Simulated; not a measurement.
## ZrHg3: an electron-density study

Space group Pm-3m; the calculation finds a residual pressure of about 5 GPa at this fixed cell.

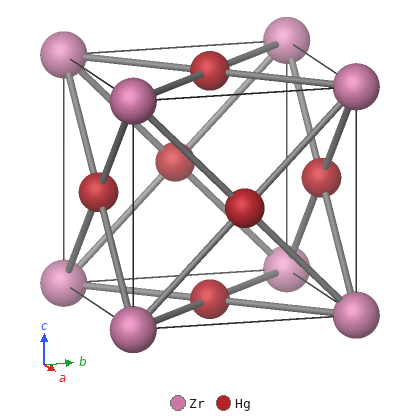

The conventional cell.

Input file:

```
crystal:
  lattice:
    - [4.3652, 0.0, 0.0]
    - [0.0, 4.3652, 0.0]
    - [0.0, 0.0, 4.3652]
  atoms:
    - { symbol: Zr, position: [0.0, 0.0, 0.0] }
    - { symbol: Hg, position: [0.0, 0.5, 0.5] }
    - { symbol: Hg, position: [0.5, 0.0, 0.5] }
    - { symbol: Hg, position: [0.5, 0.5, 0.0] }
basis:
  ecutwfc: 420
  fft_grid_basis: typed
kpoints:
  mp_grid: { grid: [8, 8, 8] }
hamiltonian:
  xc: pbe
  pseudopotentials: { kind: paw }
scf:
  occupations: { method: gaussian, width: 0.05 }
output:
  forces: true
  stress: true
  eigenvalues: true
  bader: true
  write_density: true
  volumetric_format: npy
  elf: true
```

Launched as:

```sh
dft run input.yaml --threads 1 --pin off --max-ram 2560MiB --backend cpu --events-out ev --progress --plain --runs-dir out
```

The picture shows the conventional cell (a = 4.37 Å, b = 4.37 Å, c = 4.37 Å, α = 90.00°, β = 90.00°, γ = 90.00°).

The calculation used DFT PBE, scalar-relativistic, plane waves, PAW.

Core electrons are frozen (PAW), so the maps are meaningful between the atoms, not at the nuclei.

### 1. Bonding charge

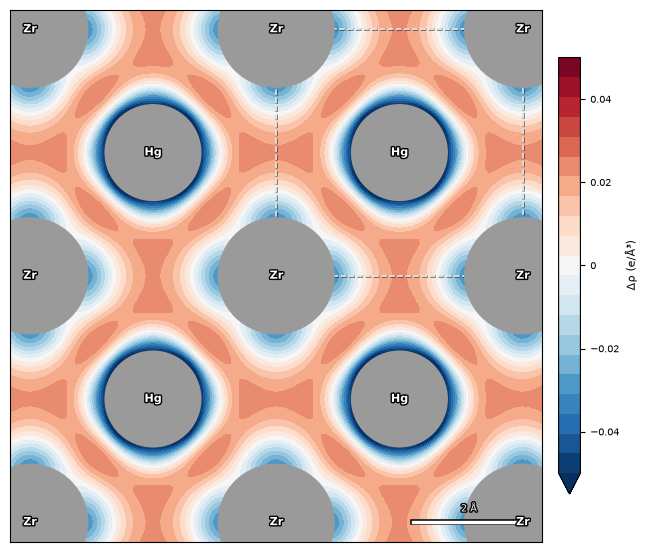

Density of the crystal less the sum of free-atom densities: a map on the (010) plane of the conventional cell, with grey discs over the atomic cores. Cores are masked to 1.0 Å (Zr) and 0.9 Å (Hg).

Where does charge go when the atoms form this crystal?

Hg–Hg (3.09 Å): Δρ is +0.016 e/Å³ at the midpoint (this contact isn't in the plane drawn). Hg–Zr (3.09 Å): Δρ is +0.02 e/Å³ at the midpoint. Over the whole cell, outside the masked cores, the largest gain, 0.03 e/Å³, lies 1.7 Å from a mercury nucleus and 2.3 Å from a zirconium one, and the largest loss lies at the edge of the masked core of Hg. The rearranged charge, half the integral of |Δρ|, is about 0.19 e an atom.

### 2. States by energy

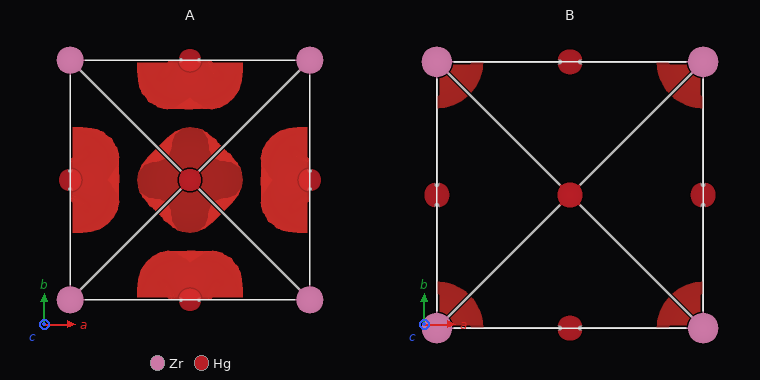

ZrHg3: densities of the states in two energy windows, as isosurfaces (each at a level of its own) in the conventional cell.

The windows, about the Fermi level, are −27.37 to −27.28 eV and −6.3 to −3.2 eV. Which panel shows which?

Panel A: −6.3 to −3.2 eV, the middle third of the occupied valence band, mainly Hg 5d (65 %) and Hg 6s (25 %).
Panel B: −27.37 to −27.28 eV, a separate group of bands (semicore or deep states), mainly Zr 4p (over 95 %).
The characters are Löwdin shares on a minimal set of atomic orbitals.

### 3. Moving an atom

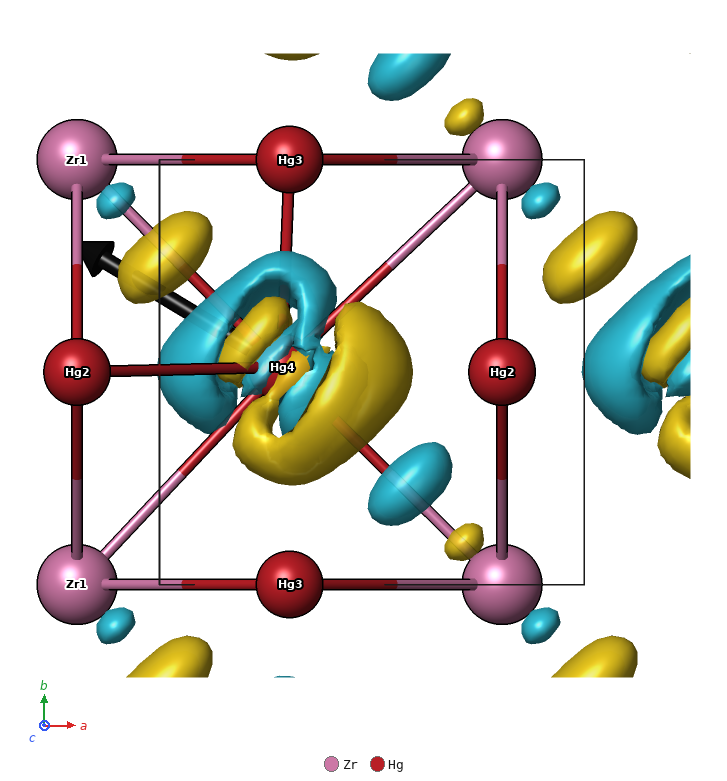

Hg4 was moved by 0.10 Å roughly along [−2 1 −1] in the axes of the cell drawn (arrow, not to scale). Change of the density less the rigid motion of the neutral atom's own density: yellow surfaces at +0.005 and cyan ones at −0.005 e/Å³, in the cell of the calculation (origin moved) seen along the c axis.

How do the electrons respond beyond following the atom?

About 0.06 e is rearranged in the cell. Outside the cores the largest gain lies at the edge of the masked core of Hg, and the largest loss lies there too, on other sides.

How much does the computed force on the atom change?

The force on it changes by 0.40 eV/Å along the move, against it: a stiffness of about 4 eV/Å² for this sublattice shift.

### 4. Change of volume

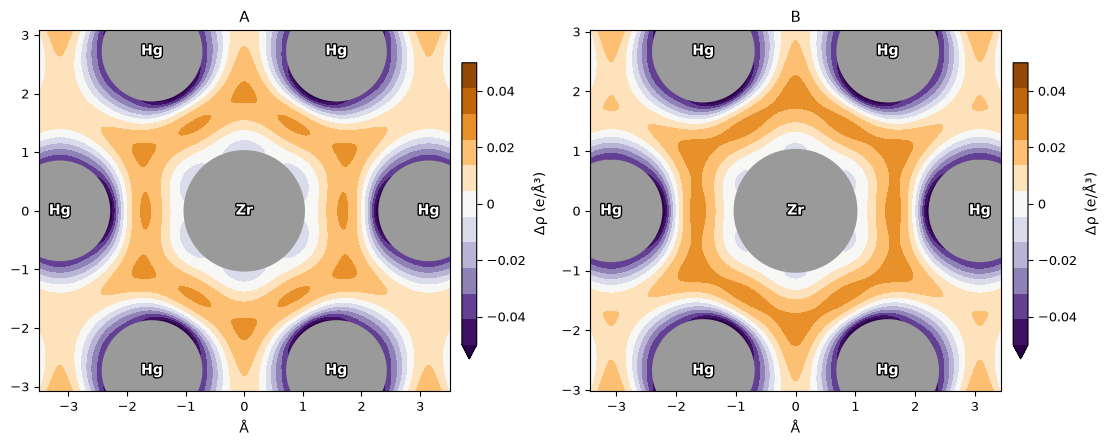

ZrHg3: deformation density on the (111) plane of the conventional cell at two volumes, with the same fractional coordinates and one colour scale. Grey discs cover the cores. Panel A has 106 % of the volume of panel B.

How do bonds, bonding charge and pressure respond to this change of volume?

From B to A, Hg–Hg goes from 3.09 to 3.15 Å, and Δρ at its midpoint from +0.016 to +0.015 e/Å³.
- From B to A, Hg–Zr goes from 3.09 to 3.15 Å, and Δρ at its midpoint from +0.024 to +0.022 e/Å³.
- The pressure is 5.4 GPa in B and −0.2 GPa in A.
- The rearranged charge is 0.19 e an atom in B and 0.19 e in A.

### 5. Putting it together

The two pressures give a mean stiffness −ΔP/Δln V of about 96 GPa over this range, with the atoms held at their fractional positions.

Cost: 4 timed runs behind this (inputs of 4 atoms) took 11 s to 2.5 min of wall time each, on one thread of Arm Neoverse N1. The hosts were shared, and the program was a development build.
